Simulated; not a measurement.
# From MnH to CoH

System: MnH (2 atoms in the cell).
Method of run 1: DFT PBEsol, scalar-relativistic, plane waves, PAW, spin-polarised.
System of run 2: CoH (Fm-3m, 2 atoms in the cell).

On run 1: The structure was made by swapping elements on the sites of another compound; it need not be a known phase. On run 2: The structure derives from a Materials Project entry. Text and figures count atoms from 1; the logs count them from 0 in places.

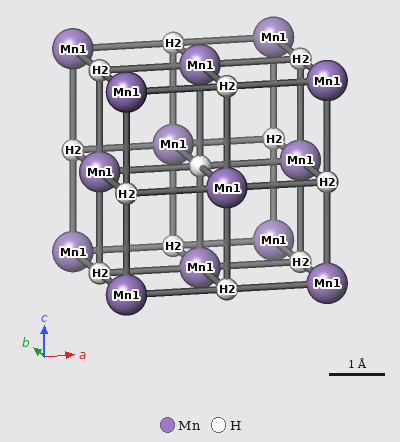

The input geometry (ball-and-stick view of the cell 4 times as large as that of the calculation, set on its symmetry axes, seen slightly off an axis; atoms are numbered from 1 in the order of the input).

### Input file, run 1
```yaml
crystal:
  lattice:
    - [0.0, 1.9164225558, 1.9164225558]
    - [1.9164225558, 0.0, 1.9164225558]
    - [1.9164225558, 1.9164225558, 0.0]
  atoms:
    - { symbol: Mn, position: [0.0, 0.0, 0.0], spin: 4.0 }
    - { symbol: H, position: [0.5, 0.5, 0.5] }
basis:
  ecutwfc: 420
kpoints:
  mp_grid: { grid: [8, 8, 8] }
hamiltonian:
  xc: pbesol
scf:
  occupations: { method: gaussian, width: 0.1 }
  lower_state_search: "off"
output:
  forces: true
  stress: true
  eigenvalues: true
  populations: true
magnetization:
  spin_polarized: true
```

Launched with:
```bash
dft run input.yaml --threads 1 --pin off --max-ram 1331MiB --backend cpu --events-out ev --progress --plain --runs-dir out
```

Hardware: 1 thread of an Arm (aarch64) CPU, shared host.

### Output, shortened to warnings, some set-up lines, iterations and results (run 1)
```
WARN: the starting moments were not kept: the SCF closed with an absolute magnetisation of 1.0e-5 μB, where they sum to 4 μB in size (1 site). That is at most 0.1 of that sum. Measured as dr2_m measures the in/out step, that magnetisation stands 1.6e-10 eV from none, at or under the dr2_threshold of 1.0e-7 eV: it is no larger than a step whose dr2_m would equal this threshold. The system may hold …
Basis set: ecut = 420 eV, 283 PW (Γ), exchange–correlation on 40×40×40 points (8 copies of the dense FFT grid, shifted against one another)
Symmetry: 48 space group operations
k-points: 29 of 512
Initial density: superposition of atomic densities (chi_scale 0.1, normalization cell)
[...]
SCF iter   1: F=—  HF=-3884.089237 eV  |F-HF|=—  |Δ(HF+E_count)|=         —  Δρ=9.12e-2 (↑9.12e-2 ↓6.80e-2)  dr2=2.44e-1  dr2_m=7.61e-1  M=2.912 μB ∫|m|=2.973 μB  β_m=0.30  …
SCF iter   2: F=—  HF=-3884.136469 eV  |F-HF|=—  |Δ(HF+E_count)|=   4.72e-2  Δρ=5.94e-2 (↑4.88e-2 ↓5.94e-2)  dr2=3.06e-2  dr2_m=3.62e-1  M=2.887 μB ∫|m|=2.954 μB  β_m=0.51  …
SCF iter   3: F=—  HF=-3884.339261 eV  |F-HF|=—  |Δ(HF+E_count)|=   2.03e-1  Δρ=9.08e-2 (↑9.08e-2 ↓3.27e-2)  dr2=4.46e-1  dr2_m=4.60e-1  M=2.415 μB ∫|m|=2.513 μB  β_m=0.28  …
SCF iter   4: F=—  HF=-3884.318256 eV  |F-HF|=—  |Δ(HF+E_count)|=   2.10e-2  Δρ=2.44e-2 (↑1.90e-2 ↓2.44e-2)  dr2=1.04e-2  dr2_m=5.86e-2  M=2.392 μB ∫|m|=2.479 μB  β_m=0.58  …
SCF iter   5: F=—  HF=-3884.366320 eV  |F-HF|=—  |Δ(HF+E_count)|=   4.81e-2  Δρ=3.15e-2 (↑3.15e-2 ↓1.35e-2)  dr2=4.03e-2  dr2_m=6.24e-2  M=1.803 μB ∫|m|=1.897 μB  β_m=0.47  …
[... 25 lines ...]
SCF iter  31: F=-3884.452576 eV  HF=-3884.452576 eV  |F-HF|=1.67e-10  |Δ(HF+E_count)|=   2.38e-7  Δρ=1.74e-5 (↑1.14e-5 ↓1.74e-5)  dr2=6.81e-9  dr2_m=2.52e-8  M=-0.004 μB …
SCF iter  32: F=-3884.452577 eV  HF=-3884.452577 eV  |F-HF|=5.82e-10  |Δ(HF+E_count)|=   8.05e-8  Δρ=8.70e-6 (↑6.09e-6 ↓8.70e-6)  dr2=9.54e-10  dr2_m=6.93e-9  M=-0.002 μB …
SCF iter  33: F=-3884.452577 eV  HF=-3884.452577 eV  |F-HF|=3.46e-11  |Δ(HF+E_count)|=   3.72e-8  Δρ=2.36e-6 (↑1.57e-6 ↓2.36e-6)  dr2=7.55e-11  dr2_m=4.96e-10  M=-0.001 μB …
SCF iter  34: F=-3884.452577 eV  HF=-3884.452577 eV  |F-HF|=4.55e-13  |Δ(HF+E_count)|=   2.88e-9  Δρ=4.96e-8 (↑4.96e-8 ↓4.79e-8)  dr2=2.47e-14  dr2_m=2.77e-13  M=-0.000 μB …
SCF 1 converged in 34 iterations: F = -3884.452577 eV  dr2 = 2.47e-14
SCF converged after 34 iterations
Magnetization: -0.0000 μB (8.0000 up, 8.0000 down)
Absolute magnetization: 0.0000 μB (∫|ρ↑−ρ↓|, with the PAW one-centre terms)
Spin contamination: 0.0000 ħ² per cell (⟨S²⟩ above its minimum at these occupations)
Per-site moments (μB) at R_I (Å): [(-9.346282190117634e-6, 0.7905243042675001), (4.9697004570247395e-8, 0.7905243042675001)]
Free energy (F): -3884.452577 eV
Harris-Foulkes:  -3884.452577 eV  (|F-HF|=4.55e-13)
Internal energy: -3884.443051 eV  (E = F + TS)
E sigma→0 (E₀):  -3884.447814 eV
Entropy (-TS):   -0.009526 eV (-4.763 meV/atom)
Fermi energy:    16.215397 eV
--- Per-component energies (eV) ---
  E_band       = -208.651043
  E_kinetic    = 320.867272
  E_local      = -1777.126341  (includes V_loc(G=0)·N_el)
  E_nonlocal   = 241.104343
  E_hartree    = 730.449136
  E_xc         = -123.033759
  E_vxc        = -158.398618  (∫ρ·V_xc dr)
  E_paw        = -1269.047799  (= ΣΔE_a)
  E_vpaw       = -295.994936  (= ΣTr[D̂ρ^β])
  E_aug_tail   = -0.001032  (compensation charges beyond the density's cutoff)
  E_ewald      = -2007.824521
  E_core_change = 0.169650  (= ΣΔE_core)
  E_smearing   = -0.009526  (= −TS)
  E_closure    = 0.000000  (closes the sum)
  Σ components = -3884.452577   (vs F -3884.452577, Δ=0.00e0)
--- Forces (eV/Å), atoms counted from 1 ---
  atom   1  Mn    -0.00000000     0.00000000     0.00000000
  atom   2  H      0.00000000    -0.00000000    -0.00000000
  max |Σ_I F_I| component: 4.27e-31 eV/Å
--- Stress (GPa, compression-positive) ---
      -31.584173      -0.000000      -0.000000
       -0.000000     -31.584173       0.000000
       -0.000000      -0.000000     -31.584173
  P = ⅓ Tr σ = -31.5842 GPa (-315.842 kbar)
--- Löwdin populations: 2 sites ---
  site symbol       q [e]    m [muB]
     0     Mn     14.6707    -0.0000
     1      H      1.1547     0.0000
  spilling = 0.010914 (of n_electrons = 16.000000)
```

For run 2 the input was changed thus:
```diff
-    - [0.0, 1.9164225558, 1.9164225558]
-    - [1.9164225558, 0.0, 1.9164225558]
-    - [1.9164225558, 1.9164225558, 0.0]
+    - [0.0, 1.84296171, 1.84296171]
+    - [1.84296171, 0.0, 1.84296171]
+    - [1.84296171, 1.84296171, 0.0]
-    - { symbol: Mn, position: [0.0, 0.0, 0.0], spin: 4.0 }
+    - { symbol: Co, position: [0.0, 0.0, 0.0], spin: 3.0 }
```

Predict how the results change.

The total energies belong to different systems, so their difference says nothing on which is more stable or more accurate. The net moment of the cell goes from 0.00 to 1.18 μB. The pressure goes from −31.58 to −6.00 GPa. The volume per atom goes from 7.04 to 6.26 Å³. The SCF takes 9 iterations against 34. The plane waves at Γ go from 283 to 259.

### Output, shortened to warnings, some set-up lines, iterations and results (run 2)
```
Basis set: ecut = 420 eV, 259 PW (Γ), exchange–correlation on 36×36×36 points (8 copies of the dense FFT grid, shifted against one another)
Symmetry: 48 space group operations
k-points: 29 of 512
Initial density: superposition of atomic densities (chi_scale 0.1, normalization cell)
[...]
SCF iter   1: F=—  HF=-5108.383363 eV  |F-HF|=—  |Δ(HF+E_count)|=         —  Δρ=1.46e-1 (↑1.46e-1 ↓1.06e-1)  dr2=2.15e-1  dr2_m=1.80e0  M=1.689 μB ∫|m|=1.824 μB  β_m=0.30  …
SCF iter   2: F=—  HF=-5108.494826 eV  |F-HF|=—  |Δ(HF+E_count)|=   1.11e-1  Δρ=1.06e-1 (↑9.60e-2 ↓1.06e-1)  dr2=2.46e-2  dr2_m=1.17e0  M=1.601 μB ∫|m|=1.728 μB  β_m=0.65  …
SCF iter   3: F=—  HF=-5109.462020 eV  |F-HF|=—  |Δ(HF+E_count)|=   9.67e-1  Δρ=1.31e-1 (↑1.31e-1 ↓9.04e-2)  dr2=3.37e0  dr2_m=5.28e-2  M=1.437 μB ∫|m|=1.569 μB  β_m=0.48  …
SCF iter   4: F=—  HF=-5108.737851 eV  |F-HF|=—  |Δ(HF+E_count)|=   7.24e-1  Δρ=2.28e-2 (↑6.82e-3 ↓2.28e-2)  dr2=2.77e-2  dr2_m=2.29e-2  M=1.221 μB ∫|m|=1.368 μB  β_m=0.69  …
SCF iter   5: F=—  HF=-5108.734699 eV  |F-HF|=—  |Δ(HF+E_count)|=   3.15e-3  Δρ=5.72e-3 (↑3.81e-3 ↓5.72e-3)  dr2=7.90e-4  dr2_m=2.47e-3  M=1.151 μB ∫|m|=1.282 μB  β_m=0.70  …
SCF iter   6: F=—  HF=-5108.736156 eV  |F-HF|=—  |Δ(HF+E_count)|=   1.46e-3  Δρ=2.04e-3 (↑1.12e-3 ↓2.04e-3)  dr2=3.38e-4  dr2_m=1.77e-4  M=1.171 μB ∫|m|=1.299 μB  β_m=0.85  …
SCF iter   7: F=—  HF=-5108.736292 eV  |F-HF|=—  |Δ(HF+E_count)|=   1.36e-4  Δρ=3.04e-4 (↑1.52e-4 ↓3.04e-4)  dr2=1.18e-5  dr2_m=2.26e-6  M=1.178 μB ∫|m|=1.302 μB  β_m=0.89  …
SCF iter   8: F=—  HF=-5108.736299 eV  |F-HF|=—  |Δ(HF+E_count)|=   7.04e-6  Δρ=2.88e-5 (↑2.88e-5 ↓1.51e-5)  dr2=8.87e-8  dr2_m=1.83e-8  M=1.178 μB ∫|m|=1.302 μB  β_m=0.94  …
SCF iter   9: F=-5108.736299 eV  HF=-5108.736299 eV  |F-HF|=4.87e-10  |Δ(HF+E_count)|=   1.93e-8  Δρ=3.34e-6 (↑3.34e-6 ↓3.21e-6)  dr2=5.50e-10  dr2_m=8.49e-10  M=1.178 μB …
SCF 1 converged in 9 iterations: F = -5108.736299 eV  dr2 = 5.50e-10
SCF converged after 9 iterations
Magnetization: 1.1784 μB (9.5892 up, 8.4108 down)
Absolute magnetization: 1.3025 μB (∫|ρ↑−ρ↓|, with the PAW one-centre terms)
Spin contamination: 0.0131 ħ² per cell (⟨S²⟩ above its minimum at these occupations)
Per-site moments (μB) at R_I (Å): [(1.1655245867197692, 0.760221705375), (-0.021840996358427928, 0.760221705375)]
Free energy (F): -5108.736299 eV
Harris-Foulkes:  -5108.736299 eV  (|F-HF|=4.87e-10)
Internal energy: -5108.729507 eV  (E = F + TS)
E sigma→0 (E₀):  -5108.732903 eV
Entropy (-TS):   -0.006792 eV (-3.396 meV/atom)
Fermi energy:    17.711913 eV
--- Per-component energies (eV) ---
  E_band       = -254.251927
  E_kinetic    = 468.016610
  E_local      = -2957.421368  (includes V_loc(G=0)·N_el)
  E_nonlocal   = 461.508265
  E_hartree    = 1240.751496
  E_xc         = -166.943693
  E_vxc        = -216.534335  (∫ρ·V_xc dr)
  E_paw        = -1485.288971  (= ΣΔE_a)
  E_vpaw       = -491.321361  (= ΣTr[D̂ρ^β])
  E_aug_tail   = -0.001254  (compensation charges beyond the density's cutoff)
  E_ewald      = -2669.539012
  E_core_change = 0.188419  (= ΣΔE_core)
  E_smearing   = -0.006792  (= −TS)
  E_closure    = 0.000000  (closes the sum)
  Σ components = -5108.736299   (vs F -5108.736299, Δ=0.00e0)
--- Forces (eV/Å), atoms counted from 1 ---
  atom   1  Co    -0.00000000    -0.00000000    -0.00000000
  atom   2  H      0.00000000    -0.00000000    -0.00000000
  max |Σ_I F_I| component: 3.70e-31 eV/Å
--- Stress (GPa, compression-positive) ---
       -6.001994       0.000000      -0.000000
        0.000000      -6.001994       0.000000
       -0.000000      -0.000000      -6.001994
  P = ⅓ Tr σ = -6.0020 GPa (-60.020 kbar)
--- Löwdin populations: 2 sites ---
  site symbol       q [e]    m [muB]
     0     Co     16.6201     1.2248
     1      H      1.1802    -0.0062
  spilling = 0.011091 (of n_electrons = 18.000000)
```

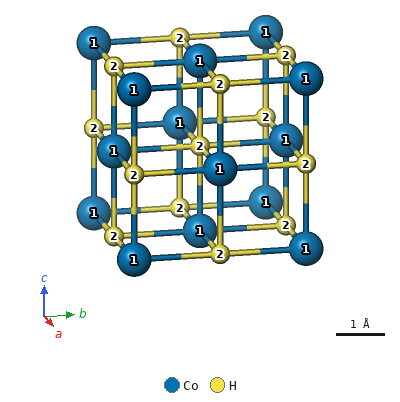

The input structure of run 2 (ball-and-stick view of the cell 4 times as large as that of the calculation, set on its symmetry axes, seen slightly off an axis; atoms are numbered from 1 in the order of the input).

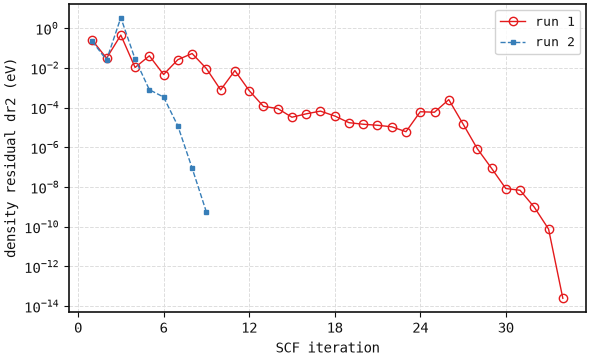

Convergence of the two runs: density residual dr2 against the SCF iteration. Run 1 takes 34 iterations in all, and run 2 takes 9.

### The two runs side by side

| quantity | run 1 | run 2 |
| --- | --- | --- |
| outcome | converged | converged |
| free energy per atom (eV) | −1942.2263 | −2554.3681 |
| energy per atom, smearing taken to zero (eV) | −1942.2239 | −2554.3665 |
| gap on the mesh (eV) | 0.00 | 0.00 |
| net moment of the cell (μB) | 0.00 | 1.18 |
| absolute moment of the cell (μB) | 0.00 | 1.30 |
| pressure (GPa) | −31.58 | −6.00 |
| volume per atom (Å³) | 7.04 | 6.26 |
| largest force (eV/Å) | 0.000 | 0.000 |
| SCF iterations | 34 | 9 |
| irreducible k-points | 29 | 29 |
| plane waves at Γ | 283 | 259 |
| wall time (shared host) | 5.3 s | 2.4 s |

For run 1: Warnings: some starting moments were not kept. The cell is under a tension of 32 GPa at this level, so it is not at its equilibrium volume. For run 2: The cell is under a tension of 6.0 GPa at this level, so it is not at its equilibrium volume.
